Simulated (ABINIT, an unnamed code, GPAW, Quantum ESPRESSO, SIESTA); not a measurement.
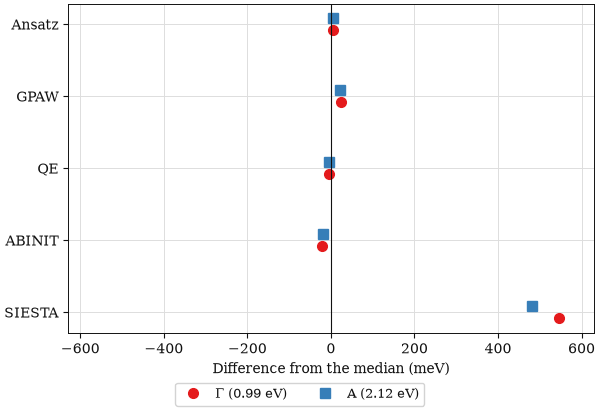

Lowest conduction level at each named k point, counted from the valence-band top at Γ, for wurtzite CuI, space group P6_3mc, 4 atoms in the cell; a = 4.310 Å, c = 7.090 Å (hexagonal axes). Five programs ran PBEsol (no spin polarisation, no spin-orbit coupling) on the same cell and 7×7×4 k mesh. The plot shows each result less the median of the plane-wave runs, which the legend gives.

**How well do the programs agree?**

The plane-wave programs (unnamed code, GPAW, ABINIT and Quantum ESPRESSO) agree within 44 meV at these points; their potentials differ as well, also in the shells treated as valence. SIESTA departs by up to +547 meV (at Γ).

```csv
program,kind,valence electrons,Γ (eV),A (eV)
SIESTA,local basis,52,1.535,2.604
ABINIT,plane waves,52,0.967,2.104
Quantum ESPRESSO,plane waves,52,0.983,2.117
GPAW,plane waves,36,1.011,2.144
unnamed code,plane waves,72,0.993,2.127
```

Settings. PseudoDojo 0.4 standard (PBEsol files), Fermi-Dirac smearing of 0.05 eV (SIESTA). PseudoDojo NC SR PBEsol v0.4.1 standard, 1252 eV cutoff, Fermi-Dirac smearing of 0.05 eV (ABINIT 10.8.3 (patched build)). GBRV 1.5 PBEsol, 762 eV cutoff, Fermi-Dirac smearing of 0.05 eV (Quantum ESPRESSO 7.5). PAW data sets generated in the run's folder for this functional, 600 eV cutoff, Fermi-Dirac smearing of 0.05 eV (GPAW). Unnamed-code PAW, 420 eV cutoff, Fermi-Dirac smearing of 0.05 eV (unnamed code).

Spin-orbit coupling is left out, which matters for I. LDA, GGA and most meta-GGA functionals understate gaps. The usual form of CuI is zincblende. The unnamed code: the PAW data sets were made with another functional. SIESTA: the basis of atomic orbitals isn't converged, which shifts gaps and empty levels.

Wall time of the runs with 4 atoms in the input: PBEsol band structure in the unnamed code, 26 s on 2 threads. They ran on various Arm Neoverse and Intel Xeon processors. Each time covers all that its run computed. The hosts were shared, and the unnamed code was a development build.
